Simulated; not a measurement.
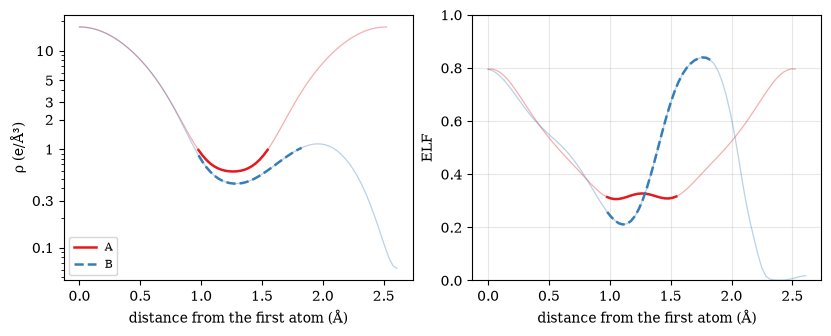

HgBr. Valence electron density and electron localisation function along straight lines between neighbouring atoms. Thin, pale parts lie inside the atomic spheres.

Space group P1; changed on purpose from its base cell (atoms moved at random by about 0.05 A); not relaxed (largest force 1.0 eV/Å); computed pressure about 2 GPa in this cell.

The calculation used an electronic-structure code, Kohn-Sham DFT of a periodic cell, PBE, built-in PAW.

The density is the valence pseudo-density of a PAW calculation; it isn't the true density close to the nuclei.

The calculation's input:

```
crystal:
  lattice:
    - [-2.33, 2.33, 5.56]
    - [2.33, -2.33, 5.56]
    - [2.33, 2.33, -5.56]
  atoms:
    - { symbol: Hg, position: [0.895453, 0.887764, 0.007914] }
    - { symbol: Hg, position: [0.131007, 0.113094, 0.014932] }
    - { symbol: Br, position: [0.64401, 0.65777, -0.000484] }
    - { symbol: Br, position: [0.349081, 0.350318, 0.001304] }
hamiltonian:
  xc: pbe
  pseudopotentials: { kind: paw }
kpoints:
  mp_grid: { grid: [8, 8, 8] }
scf:
  occupations: { method: fermi_dirac, width: 0.05 }
output:
  forces: true
  stress: true
  eigenvalues: true
  write_density: true
  write_potential: true
  elf: true
  volumetric_format: npy
```

Command:

```sh
dft run input.yaml --threads 2 --pin off --max-ram 5120MiB --backend cpu --events-out ev --progress --plain --runs-dir out
```

Below, planes, directions and counts refer to the conventional cell (a = 4.66 Å, b = 4.66 Å, c = 6.46 Å, α = 111.13°, β = 111.13°, γ = 90.00°).

Which curve belongs to which contact (Hg–Br and Hg–Hg)? The first atom named is at distance zero.

Answer. Curve A: Hg–Hg (2.52 Å): the density is about 0.59 e/Å³ at the midpoint; the ELF is about 0.35 at the midpoint. Curve B: Hg–Br (2.61 Å): ρ is about 0.45 e/Å³ halfway; the ELF is about 0.35 at the midpoint and 0.20 at its lowest between the atoms.

Run time: a run of the PBE single point behind this (4 atoms in its input) took 50 s (wall time) on 2 threads of Arm Neoverse V2, with a peak memory of 0.92 GiB. The host was shared, so the time is rough. The program was a development build.
